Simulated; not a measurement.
## What a change does: single-point calculation on ZrS$_{2}$

System: ZrS$_{2}$ (P-3m1, 12 atoms in the cell).
Method of run A: DFT r2SCAN, scalar-relativistic, plane waves, PAW, no spin polarisation.

The structure derives from a Materials Project entry. Text and figures count atoms from 1; the logs count them from 0 in places.

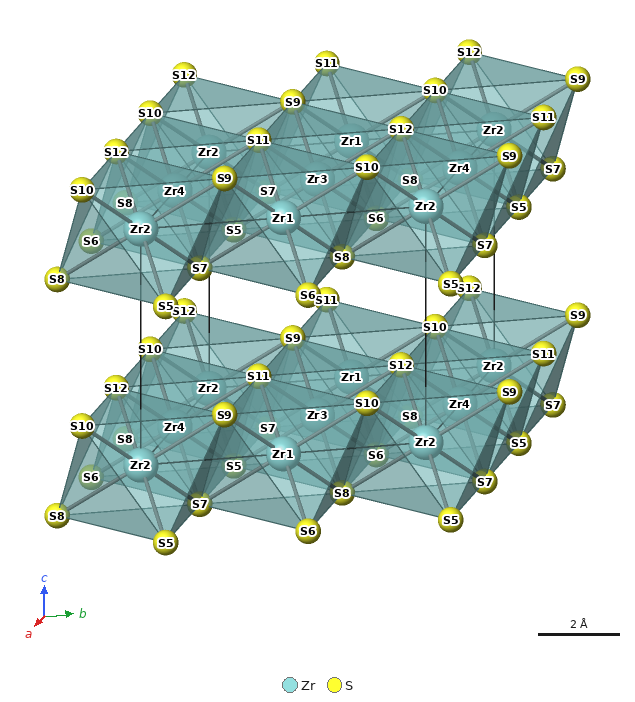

**Figure 1.** The structure as given in the input (polyhedral view of the cell of the calculation, seen slightly off an axis; polyhedra are completed across the faces of the cell; atoms are numbered from 1 in the order of the input).

**Input, run A**
```yaml
crystal:
  lattice:
    - [7.389117924, 0.0, 0.0]
    - [-3.694558962, 6.3991638338, 0.0]
    - [0.0, 0.0, 6.0790997537]
  atoms:
    - { symbol: Zr, position: [0.0, 0.5, 0.0] }
    - { symbol: Zr, position: [0.0, 0.0, 0.0] }
    - { symbol: Zr, position: [0.5, 0.5, 0.0] }
    - { symbol: Zr, position: [0.5, 0.0, 0.0] }
    - { symbol: S, position: [0.3333333333, 0.1666666667, 0.7641624398] }
    - { symbol: S, position: [0.3333333333, 0.6666666667, 0.7641624398] }
    - { symbol: S, position: [0.8333333333, 0.1666666667, 0.7641624398] }
    - { symbol: S, position: [0.8333333333, 0.6666666667, 0.7641624398] }
    - { symbol: S, position: [0.1666666667, 0.3333333333, 0.2358375602] }
    - { symbol: S, position: [0.1666666667, 0.8333333333, 0.2358375602] }
    - { symbol: S, position: [0.6666666667, 0.3333333333, 0.2358375602] }
    - { symbol: S, position: [0.6666666667, 0.8333333333, 0.2358375602] }
basis:
  ecutwfc: 500
kpoints:
  mp_grid: { grid: [6, 6, 6] }
hamiltonian:
  xc: r2scan
scf:
  occupations: { method: gaussian, width: 0.1 }
output:
  forces: true
  stress: true
  eigenvalues: true
```

Launched with:
```bash
dft run input.yaml --threads 2 --pin off --max-ram 5120MiB --backend cpu --events-out ev --progress --plain --runs-dir out
```

Hardware: 2 threads of AMD EPYC (Zen 5), 24 GiB of memory available, shared host.

**Output, shortened to warnings, some set-up lines, iterations and results (run A)**
```
Basis set: ecut = 500 eV, 7289 PW (Γ), exchange–correlation on 216×216×180 points (64 copies of the dense FFT grid, shifted against one another)
Symmetry: 48 space group operations
k-points: 34 of 216
Initial density: superposition of atomic densities (neutral atoms: chi_scale 0, normalization atom), corrected by the library's trained network
[...]
SCF iter   1: F=—  HF=-24048.103690 eV  |F-HF|=—  |Δ(HF+E_count)|=         —  Δρ=7.26e-3  dr2=3.08e-1  dr2_τ=1.40e-1  ethr=1.77e-3  ⟨swp⟩=5.7  Hψ=7477  notcnv=0
SCF iter   2: F=—  HF=-24048.187861 eV  |F-HF|=—  |Δ(HF+E_count)|=   8.42e-2  Δρ=3.51e-3  dr2=3.81e-2  dr2_τ=5.18e-3  ethr=3.21e-4  ⟨swp⟩=3.0  Hψ=4046  notcnv=0  defer=219
SCF iter   3: F=—  HF=-24048.185861 eV  |F-HF|=—  |Δ(HF+E_count)|=   2.00e-3  Δρ=1.14e-3  dr2=3.17e-3  dr2_τ=1.70e-4  ethr=3.97e-5  ⟨swp⟩=2.7  Hψ=3514  notcnv=0  defer=117
SCF iter   4: F=—  HF=-24048.186195 eV  |F-HF|=—  |Δ(HF+E_count)|=   3.35e-4  Δρ=1.57e-4  dr2=1.38e-4  dr2_τ=1.03e-5  ethr=3.30e-6  ⟨swp⟩=2.1  Hψ=2659  notcnv=0  defer=117
SCF iter   5: F=—  HF=-24048.186233 eV  |F-HF|=—  |Δ(HF+E_count)|=   3.76e-5  Δρ=4.68e-5  dr2=7.22e-6  dr2_τ=2.29e-7  ethr=1.44e-7  ⟨swp⟩=2.1  Hψ=2855  notcnv=0  defer=117
SCF iter   6: F=—  HF=-24048.186420 eV  |F-HF|=—  |Δ(HF+E_count)|=   1.87e-4  Δρ=6.51e-6  dr2=1.84e-7  dr2_τ=1.08e-8  ethr=7.52e-9  ⟨swp⟩=2.1  Hψ=2777  notcnv=0  defer=117
SCF iter   7: F=-24048.186420 eV  HF=-24048.186420 eV  |F-HF|=6.70e-9  |Δ(HF+E_count)|=   1.24e-7  Δρ=1.60e-6  dr2=8.25e-9  dr2_τ=1.08e-9  ethr=1.04e-10  ⟨swp⟩=11.0  Hψ=8081  …
SCF 1 converged in 7 iterations: F = -24048.186420 eV  dr2 = 8.25e-9
SCF converged after 7 iterations
Free energy (F): -24048.186420 eV
Harris-Foulkes:  -24048.186420 eV  (|F-HF|=6.70e-9)
Internal energy: -24048.186420 eV  (E = F + TS)
E sigma→0 (E₀):  -24048.186420 eV
Fermi energy:    6.784214 eV
--- Per-component energies (eV) ---
  E_band       = -794.113670
  E_kinetic    = 2179.439705
  E_local      = -5601.815656  (includes V_loc(G=0)·N_el)
  E_nonlocal   = 533.902137
  E_hartree    = 1985.948942
  E_xc         = -1360.294131
  E_vxc        = -1603.700753  (∫ρ·V_xc dr)
  E_paw        = -16755.835173  (= ΣΔE_a)
  E_vpaw       = -358.758003  (= ΣTr[D̂ρ^β])
  E_aug_tail   = 0.000045  (compensation charges beyond the density's cutoff)
  E_vtau       = 84.918442  (kinetic-family band-sum trace: ∫τ·v_τ [+ j·A + Jᵃ·Aᵃ] dr)
  E_ewald      = -5027.995188
  E_core_change = -1.537101  (= ΣΔE_core)
  E_smearing   = -0.000000  (= −TS)
  E_closure    = -0.000000  (closes the sum)
  Σ components = -24048.186420   (vs F -24048.186420, Δ=0.00e0)
--- Forces (eV/Å), atoms counted from 1 ---
  atom   1  Zr     0.00000000    -0.00000000     0.00000000
  atom   2  Zr    -0.00000000     0.00000000    -0.00000000
  atom   3  Zr     0.00000000    -0.00000000     0.00000000
  atom   4  Zr     0.00000000    -0.00000000    -0.00000000
  atom   5  S      0.00000000     0.00000000    -0.01307061
  atom   6  S     -0.00000000     0.00000000    -0.01307061
  atom   7  S      0.00000000     0.00000000    -0.01307061
  atom   8  S      0.00000000     0.00000000    -0.01307061
  atom   9  S      0.00000000    -0.00000000     0.01307061
  atom  10  S      0.00000000    -0.00000000     0.01307061
  atom  11  S     -0.00000000    -0.00000000     0.01307061
  atom  12  S     -0.00000000    -0.00000000     0.01307061
  max |Σ_I F_I| component: 1.50e-17 eV/Å
--- Stress (GPa, compression-positive) ---
       -0.092137       0.000000      -0.000000
        0.000000      -0.092137       0.000000
       -0.000000       0.000000       0.130345
  P = ⅓ Tr σ = -0.0180 GPa (-0.180 kbar)
```

For run B the input was changed thus:
```diff
-  mp_grid: { grid: [6, 6, 6] }
+  mp_grid: { grid: [6, 6, 4] }
```

How does run B compare with run A?

The free energy of run B is 0.01 meV per atom higher, which measures how much it depends on this numerical setting. The number of SCF iterations is the same. The irreducible k-points go from 34 to 24.

**Output, shortened to warnings, some set-up lines, iterations and results (run B)**
```
Basis set: ecut = 500 eV, 7289 PW (Γ), exchange–correlation on 216×216×180 points (64 copies of the dense FFT grid, shifted against one another)
Symmetry: 48 space group operations
k-points: 24 of 144
Initial density: superposition of atomic densities (neutral atoms: chi_scale 0, normalization atom), corrected by the library's trained network
[...]
SCF iter   1: F=—  HF=-24048.103753 eV  |F-HF|=—  |Δ(HF+E_count)|=         —  Δρ=7.27e-3  dr2=3.08e-1  dr2_τ=1.40e-1  ethr=1.77e-3  ⟨swp⟩=5.7  Hψ=5274  notcnv=0
SCF iter   2: F=—  HF=-24048.187775 eV  |F-HF|=—  |Δ(HF+E_count)|=   8.40e-2  Δρ=3.51e-3  dr2=3.81e-2  dr2_τ=5.20e-3  ethr=3.21e-4  ⟨swp⟩=3.0  Hψ=2855  notcnv=0  defer=157
SCF iter   3: F=—  HF=-24048.185783 eV  |F-HF|=—  |Δ(HF+E_count)|=   1.99e-3  Δρ=1.14e-3  dr2=3.18e-3  dr2_τ=1.69e-4  ethr=3.96e-5  ⟨swp⟩=2.8  Hψ=2516  notcnv=0  defer=85
SCF iter   4: F=—  HF=-24048.186100 eV  |F-HF|=—  |Δ(HF+E_count)|=   3.16e-4  Δρ=1.56e-4  dr2=1.36e-4  dr2_τ=9.93e-6  ethr=3.31e-6  ⟨swp⟩=2.1  Hψ=1846  notcnv=0  defer=85
SCF iter   5: F=—  HF=-24048.186158 eV  |F-HF|=—  |Δ(HF+E_count)|=   5.83e-5  Δρ=4.67e-5  dr2=7.12e-6  dr2_τ=2.31e-7  ethr=1.42e-7  ⟨swp⟩=2.2  Hψ=2096  notcnv=0  defer=85
SCF iter   6: F=—  HF=-24048.186332 eV  |F-HF|=—  |Δ(HF+E_count)|=   1.74e-4  Δρ=6.57e-6  dr2=1.88e-7  dr2_τ=9.96e-9  ethr=7.42e-9  ⟨swp⟩=2.1  Hψ=1995  notcnv=0  defer=85
SCF iter   7: F=-24048.186332 eV  HF=-24048.186332 eV  |F-HF|=6.20e-9  |Δ(HF+E_count)|=   1.22e-7  Δρ=1.60e-6  dr2=8.61e-9  dr2_τ=1.03e-9  ethr=1.04e-10  ⟨swp⟩=10.9  Hψ=5705  …
SCF 1 converged in 7 iterations: F = -24048.186332 eV  dr2 = 8.61e-9
SCF converged after 7 iterations
Free energy (F): -24048.186332 eV
Harris-Foulkes:  -24048.186332 eV  (|F-HF|=6.20e-9)
Internal energy: -24048.186332 eV  (E = F + TS)
E sigma→0 (E₀):  -24048.186332 eV
Fermi energy:    6.784229 eV
--- Per-component energies (eV) ---
  E_band       = -794.113106
  E_kinetic    = 2179.440609
  E_local      = -5601.816067  (includes V_loc(G=0)·N_el)
  E_nonlocal   = 533.901835
  E_hartree    = 1985.949150
  E_xc         = -1360.294522
  E_vxc        = -1603.701258  (∫ρ·V_xc dr)
  E_paw        = -16755.835093  (= ΣΔE_a)
  E_vpaw       = -358.757873  (= ΣTr[D̂ρ^β])
  E_aug_tail   = 0.000045  (compensation charges beyond the density's cutoff)
  E_vtau       = 84.918451  (kinetic-family band-sum trace: ∫τ·v_τ [+ j·A + Jᵃ·Aᵃ] dr)
  E_ewald      = -5027.995188
  E_core_change = -1.537101  (= ΣΔE_core)
  E_smearing   = -0.000000  (= −TS)
  E_closure    = 0.000000  (closes the sum)
  Σ components = -24048.186332   (vs F -24048.186332, Δ=0.00e0)
--- Forces (eV/Å), atoms counted from 1 ---
  atom   1  Zr    -0.00000000     0.00000000    -0.00000000
  atom   2  Zr     0.00000000     0.00000000    -0.00000000
  atom   3  Zr     0.00000000    -0.00000000    -0.00000000
  atom   4  Zr    -0.00000000    -0.00000000     0.00000000
  atom   5  S     -0.00000000     0.00000000    -0.01297982
  atom   6  S      0.00000000     0.00000000    -0.01297982
  atom   7  S      0.00000000     0.00000000    -0.01297982
  atom   8  S      0.00000000     0.00000000    -0.01297982
  atom   9  S      0.00000000    -0.00000000     0.01297982
  atom  10  S      0.00000000    -0.00000000     0.01297982
  atom  11  S      0.00000000    -0.00000000     0.01297982
  atom  12  S      0.00000000    -0.00000000     0.01297982
  max |Σ_I F_I| component: 6.94e-17 eV/Å
--- Stress (GPa, compression-positive) ---
       -0.091752       0.000000      -0.000000
       -0.000000      -0.091752      -0.000000
       -0.000000      -0.000000       0.130358
  P = ⅓ Tr σ = -0.0177 GPa (-0.177 kbar)
```

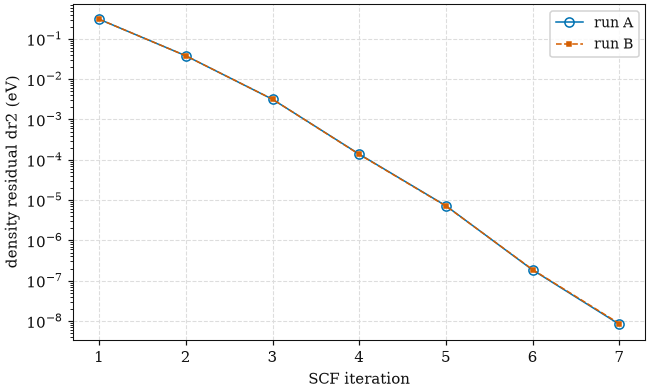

**Figure 2.** Convergence of the two runs: density residual dr2 against the SCF iteration. Run A takes 7 iterations in all, and run B takes 7.

**The two runs side by side**

```csv
quantity,run A,run B
outcome,converged,converged
free energy per atom (eV),−2004.0155,−2004.0155
gap on the mesh (eV),1.37,1.37
pressure (GPa),−0.02,−0.02
largest force (eV/Å),0.013,0.013
SCF iterations,7,7
irreducible k-points,34,24
plane waves at Γ,7289,7289
wall time (shared host),12 s,8.2 s
```
